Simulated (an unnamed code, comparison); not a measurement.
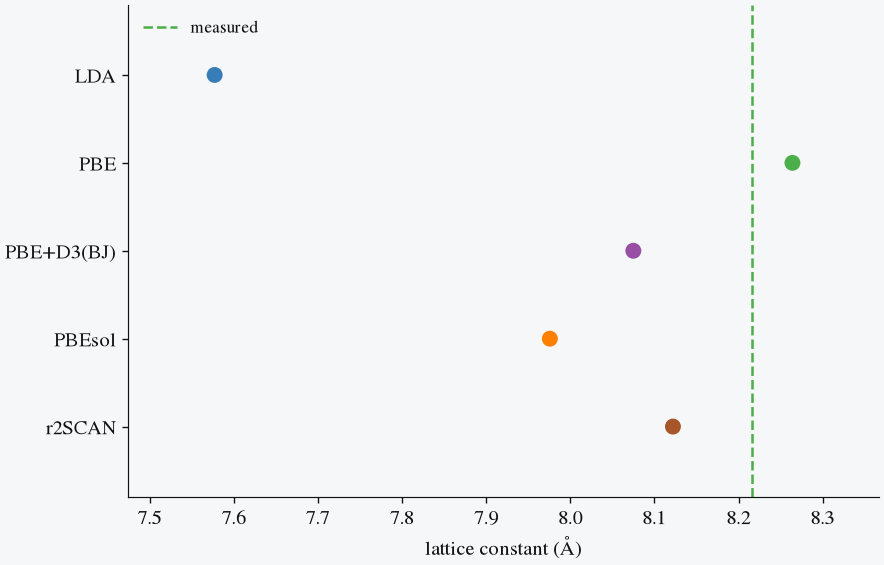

The picture above shows the lattice constant c (Pnma, standard setting) by several levels of theory beside the measured value for CsPbBr₃ (orthorhombic perovskite), space group Pnma (No. 62).

Method: density functional and related methods for the ideal system with static nuclei, beside a published experiment (unnamed code).

- measurement temperature: 300 K

The measurement: powder X-ray diffraction; solution-grown crystals.

Settings: LDA: 420 eV, k mesh 4×4×4, own relaxed cell; PBE: 420 eV, k mesh 4×4×4, own relaxed cell; PBE+D3(BJ): 420 eV, k mesh 4×4×4, own relaxed cell; PBEsol: 420 eV, k mesh 4×4×4, own relaxed cell; r2SCAN: 500 eV, k mesh 4×4×4, own relaxed cell.

**What is the measured value?**

The measured value is 8.2160 Å.

**Which level comes nearest, and how far is each from the measurement?**

Nearest: PBE. From nearest to farthest: PBE 8.264 (+0.6 %); r2SCAN 8.122 (−1.1 %); PBE+D3(BJ) 8.075 (−1.7 %); PBEsol 7.976 (−2.9 %); LDA 7.577 (−7.8 %) (values in Å).

Note: about the measurement and the calculation: same quantity; the paper's b is the shortest axis, which is c in Pnma, matched by size with the start cell; room temperature against static.

Notes kept with the whole set of runs made for this paper; some concern runs or levels that aren't shown here:
- Cells, moduli and phonons were computed without spin-orbit coupling.

The computed values:

```
    source  lattice constant (Å)
       LDA                 7.577
       PBE                 8.264
PBE+D3(BJ)                 8.075
    PBEsol                 7.976
    r2SCAN                 8.122
  measured                 8.216
```

Wall times with 20 atoms in the input, where recorded: PBE+D3(BJ) cell relaxation, 1.8 min; PBEsol cell relaxation, 2.1 min; LDA cell relaxation, 2.5 min; PBE cell relaxation, 2.9 min; r2SCAN cell relaxation, 3.2 min. They ran on 8 threads of Intel Xeon 6975P-C (Granite Rapids) or Intel Xeon at 2.7 GHz. Launch command: `dft run input.yaml --threads 8 --pin off --max-ram 22528MiB --backend cpu --events-out ev --progress --plain --runs-dir out`. Each time covers all that its run computed. The hosts were shared, and the unnamed code was a development build.
